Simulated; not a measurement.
**Geometry relaxation of Ti$_{3}$Al$_{11}$ (part 2 of 2)**

Ti$_{3}$Al$_{11}$ (slab, 14 atoms in the cell); DFT PBE+D3(BJ), scalar-relativistic, plane waves, PAW, no spin polarisation; cutoff 420 eV, 7×7×1 k-mesh, Gaussian smearing of 0.1 eV. The structure derives from a Materials Project entry. The input holds or restrains some coordinates. It belongs to a series of runs on one base structure; here: clean slab, lower half held.

Geometry of the input (Å; fractional positions):
```
5.0246  0.0000  0.0000
2.1591  4.5371  0.0000
0.0000  0.0000  25.0494
Al 0.5000  0.0000  0.3393
Al 0.0000  0.5000  0.3393
Ti 0.5000  0.5000  0.3929
Al 0.0000  0.0000  0.3929
Al 0.0000  0.5000  0.4464
Al 0.5000  0.0000  0.4464
Ti 0.0000  0.0000  0.5000
Al 0.5000  0.5000  0.5000
Al 0.5000  0.0000  0.5536
Al 0.0000  0.5000  0.5536
Ti 0.5000  0.5000  0.6071
Al 0.0000  0.0000  0.6071
Al 0.0000  0.5000  0.6607
Al 0.5000  0.0000  0.6607
```

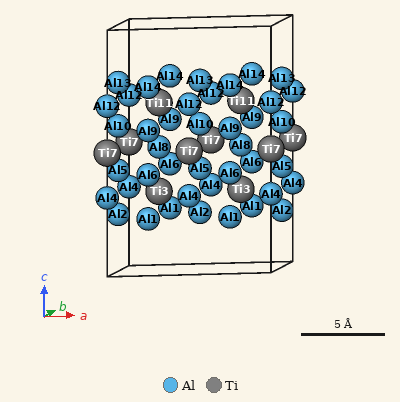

Figure 1. The geometry at step 3 of the log (spheres-only view of the 2 × 1 repeat of the cell, with the vacuum cut short, seen slightly off an axis; atoms are numbered from 1 in the order of the input).

```
WARN: The output density's exchange-correlation potential varies sharply where the density is thin. Do not read a vacuum level from v_tot or v_xc, or from such a field of the output density. On a cell that repeats whose density bears no net charge and no dipole along the vacuum's axis use v_es (v_loc + v_h of the components); under efield.dipole_correction with no amplitude use v_es + v_field, which holds any external_charges[].barrier, or the levels of the report's work_function block, which leave it out; under a non-zero efield.amplitude the vacuum is tilted and has no level; on a cell that repeats and bears such a dipole with no correction it is tilted too, and efield.dipole_correction with no amplitude gives each side of its ramp a level where efield: is served; in a cell that repeats whose density bears a net charge (total_charge, or a fill off its count) it is curved and has none; of a slab under crystal.periodic whose density bears no net charge use v_es, which has a level on each side, short of where the two are joined; of another it falls or rises all the way out and has none; of a slab beside external_charges read slab_vacuum_level instead, which it has where they leave it neutral. The grid or the basis barely resolves most such structure, and the values can differ between equally converged runs; as a rule a tighter scf.convergence.dr2_threshold does not remove it. Where the density itself ripples (under the LDA too) a higher basis.ecutwfc lessens it. The files hold the spikes' plane waves up to the density's cutoff. Files: v_tot_of_output_density and the like, and their columns of v_z.tsv (output.write_potential); v_xc_of_output_density and the like, and their columns of v_comp_z.tsv (output.write_potential_components). Measured: with its Gaussian average of σ = 0.25 Å subtracted twice, the exchange-correlation potential is over 0.1 eV at 8 of the grid points where the equally averaged density (valence and model cores) is under 1e-3 e/Å³, and 0.173 eV at the most among them, at an averaged density of 1.9e-8 e/Å³. The input density's (outcome.potential() and, of a run that writes arrays, v_tot and v_xc) is over 0.1 eV, so measured, at 40 points of its own thin density, 0.119 eV at the most. See output.write_potential in the manual, Limitations
SCF converged after 5 iterations
Free energy (F): -13417.080185 eV
Harris-Foulkes:  -13417.080185 eV  (|F-HF|=5.66e-9)
Internal energy: -13417.034700 eV  (E = F + TS)
E sigma→0 (E₀):  -13417.057442 eV
Entropy (-TS):   -0.045485 eV (-3.249 meV/atom)
Fermi energy:    1.097869 eV
Dipole field:    D = -0.000242 V/Å  (p = -0.000765 e·Å, saw-weighted, corrected)
Work function:   Φ+ = 4.1593 eV   Φ− = 4.1532 eV
Levels:          The Fermi level and band energies are counted from a zero that moves with the ramp; work functions are not
--- Per-component energies (eV) ---
  E_band       = -998.399853
  E_kinetic    = 1068.730983
  E_local      = -36405.853694  (includes V_loc(G=0)·N_el)
  E_nonlocal   = 143.043047
  E_hartree    = 17717.148886
  E_xc         = -727.982980
  E_vxc        = -682.137214  (∫ρ·V_xc dr)
  E_paw        = -8286.765849  (= ΣΔE_a)
  E_vpaw       = -556.471556  (= ΣTr[D̂ρ^β])
  E_aug_tail   = 0.000339  (compensation charges beyond the density's cutoff)
  E_efield     = 0.000000  (sawtooth field / dipole correction)
  E_vefield    = 0.000483  (∫n·V_field dr)
  E_ewald      = 13079.080744
  E_disp       = -4.436175  (pairwise vdW)
  E_smearing   = -0.045485  (= −TS)
  E_closure    = -0.000000  (closes the sum)
  Σ components = -13417.080185   (vs F -13417.080185, Δ=0.00e0)
--- Forces (eV/Å), atoms counted from 1 ---
  atom   1  Al     0.00000000     0.00000000     0.30464394
  atom   2  Al    -0.00000000     0.00000000     0.30464394
  atom   3  Ti     0.00000000     0.00000000    -0.07427720
  atom   4  Al     0.00000000     0.00000000    -0.66223614
  atom   5  Al     0.00000000    -0.00000000     0.06225726
  atom   6  Al     0.00000000     0.00000000     0.06225726
  atom   7  Ti     0.00000000     0.00000000    -0.00058631
  atom   8  Al     0.00000000     0.00000000    -0.00072808
  atom   9  Al     0.00000000     0.00000000     0.00033988
  atom  10  Al     0.00000000     0.00000000     0.00033988
  atom  11  Ti    -0.00000000    -0.00000000     0.00151834
  atom  12  Al     0.00000000     0.00000000     0.00227075
  atom  13  Al     0.00000000     0.00000000    -0.00018927
  atom  14  Al     0.00000000     0.00000000    -0.00018927
  max |Σ_I F_I| component: 6.50e-5 eV/Å
--- Band table (eV; the first three rows and the last of 16) ---
  k-point 0: bands = ["-55.3644", "-55.3281", "-55.2652", "-31.7746", "-31.7346", "-31.6072", "-31.5965", "-31.5928", "-31.5898", "-31.5803", "-31.5491", "-31.5319", "-8.7116", "-7.7830", "-6.3686", "-4.2151", "-2.9829", "-2.7567", "-2.4797", "-2.2182", "-1.9869", "-1.5592", "-1.3883", "-1.3155", "-1.1647", "-1.0250", "-0.7465", "-0.7209", "-0.4060", "-0.0652", "-0.0431", "0.0056", "0.3992", "0.6663", "0.8102", "0.9668", "0.9919", "1.9774", "2.4743", "2.6411", "3.0759", "3.1477", "3.3066", "3.3170", "3.3954", "3.5443", "3.8107", "3.8805", "3.9568"]
  k-point 1: bands = ["-55.3644", "-55.3281", "-55.2651", "-31.7746", "-31.7346", "-31.6075", "-31.5966", "-31.5946", "-31.5880", "-31.5807", "-31.5492", "-31.5321", "-8.5623", "-7.6384", "-6.2368", "-4.1063", "-4.0127", "-3.2956", "-2.7688", "-2.4592", "-1.6478", "-1.5365", "-1.4902", "-1.4636", "-1.2641", "-0.5209", "-0.4494", "-0.3849", "-0.2894", "-0.2360", "0.0806", "0.1027", "0.2782", "0.5040", "0.6543", "0.8860", "1.2278", "2.1765", "2.4790", "2.7691", "2.8630", "3.0312", "3.1189", "3.1817", "3.5970", "3.7204", "3.9971", "4.0637", "4.2523"]
  k-point 2: bands = ["-55.3643", "-55.3280", "-55.2651", "-31.7746", "-31.7346", "-31.6085", "-31.5969", "-31.5956", "-31.5876", "-31.5806", "-31.5495", "-31.5325", "-8.1212", "-7.2130", "-5.8962", "-5.1996", "-4.4814", "-3.7622", "-3.4155", "-2.8328", "-2.0744", "-1.8670", "-1.6304", "-1.5398", "-1.3614", "-0.8015", "-0.4137", "-0.1601", "0.1131", "0.1790", "0.2822", "0.4632", "0.5995", "0.6845", "0.8821", "1.1837", "1.4711", "2.2578", "2.4133", "2.6300", "2.7262", "2.9368", "2.9789", "3.0904", "3.6592", "4.0406", "4.1647", "4.2328", "4.3364"]
  k-point 15: bands = ["-55.3643", "-55.3280", "-55.2651", "-31.7743", "-31.7343", "-31.6080", "-31.5981", "-31.5950", "-31.5880", "-31.5810", "-31.5508", "-31.5334", "-7.0595", "-6.2781", "-5.9848", "-5.2617", "-5.1831", "-4.9621", "-3.7047", "-3.4152", "-3.3945", "-2.5355", "-1.7716", "-1.5762", "-1.2292", "-1.0740", "-0.9251", "-0.2680", "0.3153", "0.3290", "0.7281", "0.7949", "0.9658", "1.1031", "1.2782", "1.4797", "1.8749", "1.9790", "2.1873", "2.2295", "2.7197", "2.8614", "2.9120", "3.4793", "3.6323", "3.8296", "3.9766", "4.4077", "4.6485"]
--- Relaxed structure (4 steps of the walk, 4 accepted, 0 SCFs on fresh bases) ---
  F+E_penalty+E_count = -13417.08018481 eV   max|allowed force component| = 2.271e-3 eV/Å
  atoms:
    - { symbol: Al, position: [0.5000000000000001, 0.0, 0.3393289440000001] }
    - { symbol: Al, position: [0.0, 0.5000000000000001, 0.3393289440000001] }
    - { symbol: Ti, position: [0.5000000000000001, 0.5, 0.3928859627] }
    - { symbol: Al, position: [0.0, 0.0, 0.3928859627] }
    - { symbol: Al, position: [0.0, 0.5000000000000001, 0.44644298130000004] }
    - { symbol: Al, position: [0.5000000000000001, 0.0, 0.44644298130000004] }
    - { symbol: Ti, position: [4.791212413833061e-36, -3.40205337072322e-48, 0.5022288613685817] }
    - { symbol: Al, position: [0.5000000000000001, 0.5, 0.5009568988949239] }
    - { symbol: Al, position: [0.5000000000000001, 0.0, 0.5545323936880132] }
    - { symbol: Al, position: [0.0, 0.5000000000000001, 0.5545323936880132] }
    - { symbol: Ti, position: [0.5000000000000001, 0.5, 0.608884335879397] }
    - { symbol: Al, position: [3.0207766622608964e-34, 1.0612059710656613e-35, 0.6159626751917598] }
    - { symbol: Al, position: [0.0, 0.5000000000000001, 0.6600443476954708] }
    - { symbol: Al, position: [0.5000000000000001, 0.0, 0.6600443476954708] }
```

Trajectory as extended XYZ (Å, eV, eV/Å), 4 frames, from step=1 to step=4:
```
14
Lattice="5.0246 0.0000 0.0000 2.1591 4.5371 0.0000 0.0000 0.0000 25.0494" Properties=species:S:1:pos:R:3:forces:R:3 step=1 energy=-13416.98292
Al    2.5123    0.0000    8.5000    0.0000   0.0000   0.2955
Al    1.0795    2.2686    8.5000    0.0000   0.0000   0.2955
Ti    3.5918    2.2686    9.8416    0.0000   0.0000  -0.2053
Al    0.0000    0.0000    9.8416    0.0000   0.0000  -0.8188
Al    1.0795    2.2686   11.1831    0.0000   0.0000  -0.0660
Al    2.5123    0.0000   11.1831    0.0000   0.0000  -0.0660
Ti    0.0000    0.0000   12.5247    0.0000   0.0000   0.0000
Al    3.5918    2.2686   12.5247    0.0000   0.0000   0.0000
Al    2.5123    0.0000   13.8663    0.0000   0.0000   0.0660
Al    1.0795    2.2686   13.8663    0.0000   0.0000   0.0660
Ti    3.5918    2.2686   15.2079    0.0000   0.0000   0.2053
Al    0.0000    0.0000   15.2079    0.0000   0.0000   0.8188
Al    1.0795    2.2686   16.5494    0.0000   0.0000  -0.2955
Al    2.5123    0.0000   16.5494    0.0000   0.0000  -0.2955
14
Lattice="5.0246 0.0000 0.0000 2.1591 4.5371 0.0000 0.0000 0.0000 25.0494" Properties=species:S:1:pos:R:3:forces:R:3 step=2 energy=-13417.07406
Al    2.5123    0.0000    8.5000    0.0000   0.0000   0.3060
Al    1.0795    2.2686    8.5000    0.0000   0.0000   0.3060
Ti    3.5918    2.2686    9.8416    0.0000   0.0000  -0.0405
Al    0.0000    0.0000    9.8416    0.0000   0.0000  -0.6194
Al    1.0795    2.2686   11.1831    0.0000   0.0000   0.1017
Al    2.5123    0.0000   11.1831    0.0000   0.0000   0.1017
Ti    0.0000    0.0000   12.5935    0.0000   0.0000  -0.1549
Al    3.5918    2.2686   12.5577    0.0000   0.0000   0.0166
Al    2.5123    0.0000   13.9004    0.0000   0.0000  -0.0453
Al    1.0795    2.2686   13.9004    0.0000   0.0000  -0.0453
Ti    3.5918    2.2686   15.2834    0.0000   0.0000  -0.2014
Al    0.0000    0.0000   15.4053    0.0000   0.0000   0.1349
Al    1.0795    2.2686   16.5340    0.0000   0.0000   0.0694
Al    2.5123    0.0000   16.5340    0.0000   0.0000   0.0694
14
Lattice="5.0246 0.0000 0.0000 2.1591 4.5371 0.0000 0.0000 0.0000 25.0494" Properties=species:S:1:pos:R:3:forces:R:3 step=3 energy=-13417.08000
Al    2.5123    0.0000    8.5000    0.0000   0.0000   0.3041
Al    1.0795    2.2686    8.5000    0.0000   0.0000   0.3041
Ti    3.5918    2.2686    9.8416    0.0000   0.0000  -0.0782
Al    0.0000    0.0000    9.8416    0.0000   0.0000  -0.6692
Al    1.0795    2.2686   11.1831    0.0000   0.0000   0.0645
Al    2.5123    0.0000   11.1831    0.0000   0.0000   0.0645
Ti    0.0000    0.0000   12.5782    0.0000   0.0000   0.0376
Al    3.5918    2.2686   12.5475    0.0000   0.0000   0.0147
Al    2.5123    0.0000   13.8931    0.0000   0.0000  -0.0032
Al    1.0795    2.2686   13.8931    0.0000   0.0000  -0.0032
Ti    3.5918    2.2686   15.2522    0.0000   0.0000   0.0152
Al    0.0000    0.0000   15.4347    0.0000   0.0000  -0.0165
Al    1.0795    2.2686   16.5387    0.0000   0.0000  -0.0172
Al    2.5123    0.0000   16.5387    0.0000   0.0000  -0.0172
14
Lattice="5.0246 0.0000 0.0000 2.1591 4.5371 0.0000 0.0000 0.0000 25.0494" Properties=species:S:1:pos:R:3:forces:R:3 step=4 energy=-13417.08019
Al    2.5123    0.0000    8.5000    0.0000   0.0000   0.3046
Al    1.0795    2.2686    8.5000    0.0000   0.0000   0.3046
Ti    3.5918    2.2686    9.8416    0.0000   0.0000  -0.0743
Al    0.0000    0.0000    9.8416    0.0000   0.0000  -0.6622
Al    1.0795    2.2686   11.1831    0.0000   0.0000   0.0623
Al    2.5123    0.0000   11.1831    0.0000   0.0000   0.0623
Ti    0.0000    0.0000   12.5806    0.0000   0.0000  -0.0006
Al    3.5918    2.2686   12.5487    0.0000   0.0000  -0.0007
Al    2.5123    0.0000   13.8907    0.0000   0.0000   0.0003
Al    1.0795    2.2686   13.8907    0.0000   0.0000   0.0003
Ti    3.5918    2.2686   15.2522    0.0000   0.0000   0.0015
Al    0.0000    0.0000   15.4295    0.0000   0.0000   0.0023
Al    1.0795    2.2686   16.5337    0.0000   0.0000  -0.0002
Al    2.5123    0.0000   16.5337    0.0000   0.0000  -0.0002
```

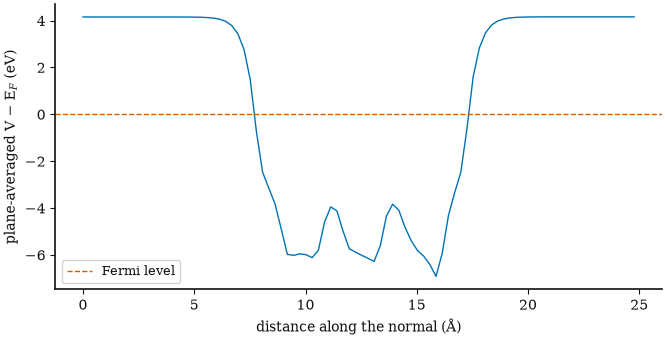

Figure 2. Plane average of the electrostatic potential energy of an electron across the cell, from the Fermi level. The vacuum level lies 4.16 eV above the Fermi level.

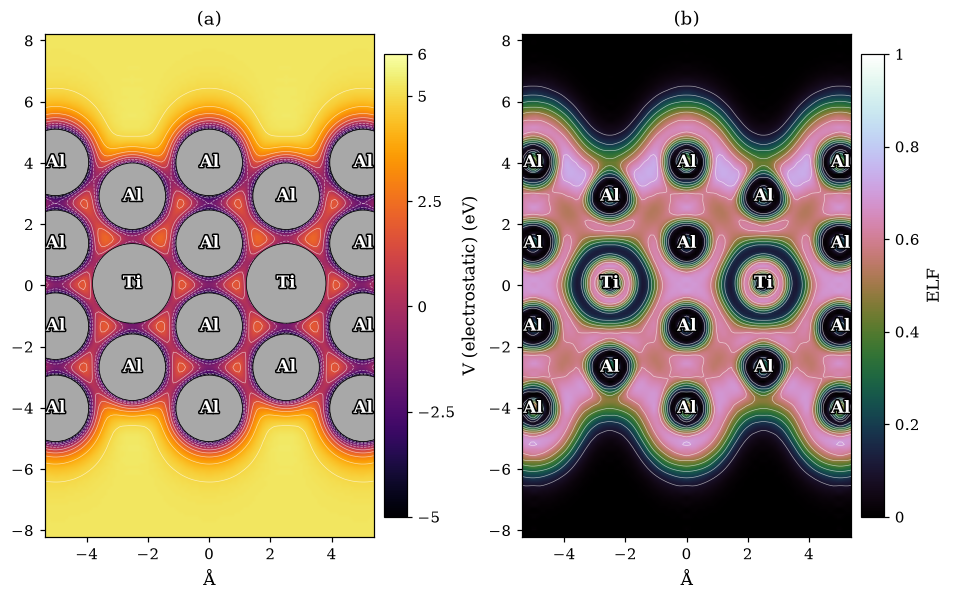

Figure 3. (a) electrostatic potential (local pseudopotential plus Hartree) felt by an electron; (b) electron localisation function on the (010) plane of the calculation cell, a cut from vacuum to vacuum. Grey discs, where drawn, cover atomic cores. Atoms in the plane: Al and Ti. Al–Al (2.64 Å): the ELF peaks at about 0.70 between the atoms. Al–Al (2.68 Å): the ELF peaks at about 0.65 between the atoms. Ti–Al (2.74 Å): the ELF is about 0.35 at the midpoint (metallic bonding. Ti–Al (2.83 Å): the ELF is about 0.40 at the midpoint, as expected for metallic bonding. The strong features right at Ti lie inside the PAW spheres (semicore, d or f shells) and say nothing about bonding. The fields are those of the smooth PAW valence density.

Key numbers:

```tsv
quantity	value
outcome	converged under the restraints of the input
electrons treated	69
free energy	−13417.0802 eV
work function, top face	4.16 eV
work function, bottom face	4.15 eV
Fermi energy	1.098 eV
gap on the k-point mesh	none (metallic)
final volume	571.06 Å³
work function (upper face)	4.16 eV
largest force (length of the vector) at the end, held atoms and coordinates included	0.662 eV/Å
wall time	2.2 min (CPU time 4.2 min)
peak memory	0.96 GiB
```

The program warns: the exchange-correlation potential is rough where the density is thin.

Hardware used: 2 threads of Intel Xeon at 2.7 GHz. The host was shared with other jobs. The program was a development build.
